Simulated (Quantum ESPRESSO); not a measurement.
## HfB2: 7 runs along one coordinate

System: HfB2 (P6/mmm, 3 atoms in the cell).
Method: Kohn-Sham DFT of a periodic cell, PBE, SSSP 1.3 efficiency PBE, no spin polarisation (Quantum ESPRESSO 7.5).

The 7 runs differ only in the geometry, by an even scaling of the cell at fixed fractional positions. The structure derives from an entry of the Crystallography Open Database.

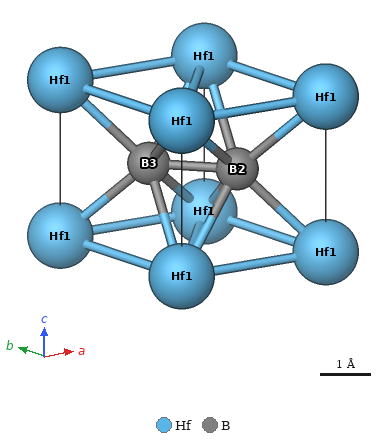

Figure 1. The structure of run 4 (ball-and-stick view of the cell of the calculation, seen at an oblique angle; atoms are numbered from 1 in the order of the input).

**Input file of run 4**
```
&CONTROL
  calculation = 'scf'
  prefix = 'pwscf'
  outdir = './tmp'
  pseudo_dir = './pseudo'
  tprnfor = .true.
  tstress = .true.
  disk_io = 'low'
/
&SYSTEM
  ibrav = 0
  nat = 3
  ntyp = 2
  ecutwfc = 60
  ecutrho = 440
  nbnd = 15
  occupations = 'smearing'
  smearing = 'fd'
  degauss = 0.00367493
/
&ELECTRONS
  conv_thr = 6d-10
  electron_maxstep = 120
  mixing_beta = 0.5
/
ATOMIC_SPECIES
Hf   178.4900 Hf-sp.oncvpsp.upf
B     10.8100 b_pbe_v1.4.uspp.F.UPF
CELL_PARAMETERS angstrom
   3.1400000000    0.0000000000    0.0000000000
  -1.5700000000    2.7193197679    0.0000000000
   0.0000000000    0.0000000000    3.4800000000
ATOMIC_POSITIONS crystal
Hf     0.0000000000    0.0000000000    0.0000000000
B      0.6666666667    0.3333333333    0.5000000000
B      0.3333333333    0.6666666667    0.5000000000
K_POINTS automatic
10 10 8 0 0 0
```

**File pp_density.in of run 4**
```
&INPUTPP
  prefix = 'pwscf'
  outdir = './tmp'
  filplot = 'density.dat'
  plot_num = 0
/
&PLOT
  nfile = 1
  filepp(1) = 'density.dat'
  iflag = 3
  output_format = 6
  fileout = 'density.cube'
/
```

**File pp_potential.in of run 4**
```
&INPUTPP
  prefix = 'pwscf'
  outdir = './tmp'
  filplot = 'potential.dat'
  plot_num = 11
/
&PLOT
  nfile = 1
  filepp(1) = 'potential.dat'
  iflag = 3
  output_format = 6
  fileout = 'potential.cube'
/
```

Command:
```bash
OMP_NUM_THREADS=1 pw.x -in pw.in > pw.out
OMP_NUM_THREADS=1 pp.x -in pp_density.in > pp_density.out
OMP_NUM_THREADS=1 pp.x -in pp_potential.in > pp_potential.out
```

Run 3 has the same physical settings and fractional positions; its lattice vectors (Å) are:
```
   3.118926    0.000000    0.000000
  -1.559463    2.701069    0.000000
   0.000000    0.000000    3.456644
```

**Results, with one run withheld**

```tsv
run	volume per atom (Å³)	free energy per atom, from the lowest run given (meV)	pressure (GPa)
1	9.311	38.24	19.63
2	9.509	17.98	13.05
3	9.707	?	?
4	9.905	0.00	1.67
5	10.103	0.92	−3.25
6	10.301	7.63	−7.71
7	10.499	19.61	−11.76
```

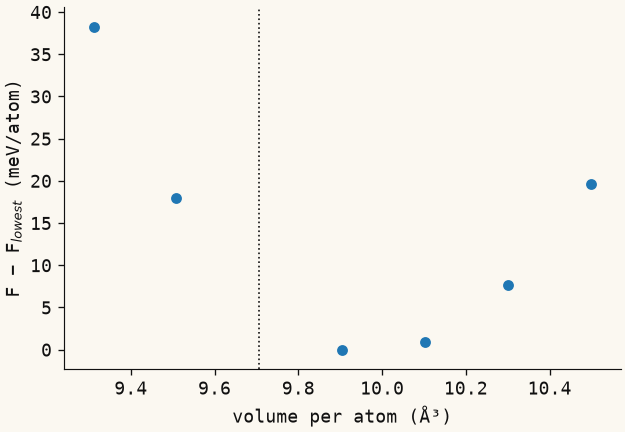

Figure 2. Free energy per atom of the runs given; the dotted line marks run 3.

Estimate the energy of run 3 from the others.

A cubic polynomial in V^(−2/3) (the Birch–Murnaghan form), fitted to the 6 runs given, misses them by under 0.01 meV per atom. With x = V^(−2/3) − 0.21655 Å⁻², it reads F = −0.17244 + 549.55 x + 3.7785e+05 x² − 1.2052e+05 x³ (meV per atom). At run 3 it gives 5.47 meV per atom, and the run itself gives 5.47. The slope of the fit gives a pressure −dF/dV of 7.18 GPa there, and the run prints 7.08 GPa. The two needn't agree exactly: the fit is approximate, and the printed stress carries an error of its own. The fit has its minimum at 9.974 Å³ per atom, where V d²F/dV² gives 251 GPa. Cell shape and fractional positions are held, so this is the stiffness under even scaling; the relaxed bulk modulus wasn't computed.

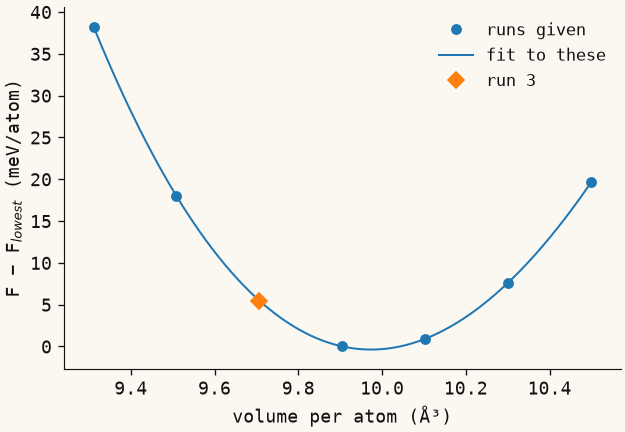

Figure 3. The fit and the withheld run.

**Some lines of the output (run 3)**
```
[...]
     unit-cell volume          =     196.5133 (a.u.)^3
     number of k points=    70  Fermi-Dirac smearing, width (Ry)=  0.0037
     total energy              =    -125.75886040 Ry
     total energy              =    -125.83258399 Ry
     total energy              =    -125.83645379 Ry
     total energy              =    -125.83660251 Ry
     total energy              =    -125.83661311 Ry
     total energy              =    -125.83661418 Ry
     total energy              =    -125.83661422 Ry
     the Fermi energy is    16.7569 ev
!    total energy              =    -125.83661422 Ry
     The total energy is F=E-TS. E is the sum of the following terms:
     Computing stress (Cartesian axis) and pressure
          total   stress  (Ry/bohr**3)                   (kbar)     P=       70.81
```

Notes: Spin–orbit coupling is left out, which matters for Hf.

Time and hardware: 7 timed runs behind this (PBE single point; inputs of 3 atoms) took 22 to 27 s of wall time each (median 26 s), on one thread of Arm Neoverse V1. The hosts were shared with other jobs.
